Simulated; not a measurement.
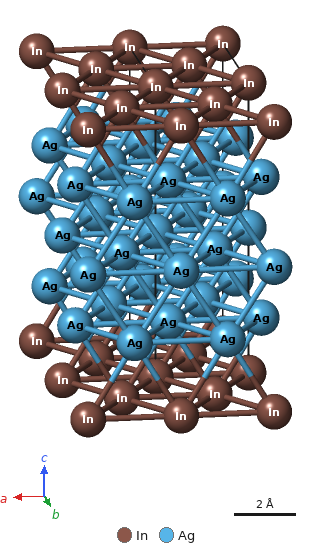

This is a symmetric starting cell of InAg₃. A ball-and-stick model of the conventional cell (2 times the calculation's cell), repeated 2 × 2 × 1 with one cell outlined, seen from a free direction. Lengths and directions refer to the drawn axes.

These are results of an electronic-structure code, DFT PBE, scalar-relativistic, plane waves, PAW, not measurements. Set-up: plane-wave cutoff 420 eV; k-point mesh 14 × 14 × 4; occupations gaussian; smearing width 0.1 eV; no spin polarisation.

Change: The cell is strained by +5.8 % along [1 3 0], −2.5 % along c, −5.5 % roughly along a (volume −2.5 %) and atoms are displaced by up to 0.36 Å (root mean square over those that move 0.24 Å) relative to the cell: In 0.32 Å along −c. No relaxation follows. The starting cell wasn't computed here and needn't be at equilibrium, so the pressure needn't be due to the change alone.

Question: What does the calculation give for the changed structure?

Answer: Among the bonded contacts that change: Ag–In 2.973 → 2.678 to 3.478 Å, Ag–Ag 2.854 → 2.495 to 2.664 Å, Ag–Ag 3.104 → 2.950 Å, In–In 3.104 → 2.950 Å. The space group (tolerance 0.01 Å) goes from Cmmm (No. 65) to P2 (No. 3). The pressure is 11.4 GPa (not all of it need come from the change, since the unchanged cell can be under pressure at this level too). The principal stresses (compression positive) are 21.1 GPa along c, 14.6 GPa along a, −1.5 GPa along b. The largest force is 3.1 eV/Å, on an Ag atom. The forces mostly point back along the displacements (cosine −0.83).

Drawn alike, the variant:

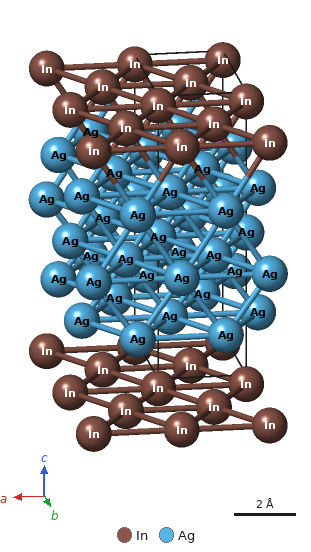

Timing: the PBE single point behind this (4 atoms in its input) took 27 s of wall time on one thread (processor not recorded). Launch command: `dft run input.yaml --threads 1 --pin off --max-ram 1331MiB --backend cpu --events-out ev --progress --plain --runs-dir out`. The program was a development build.
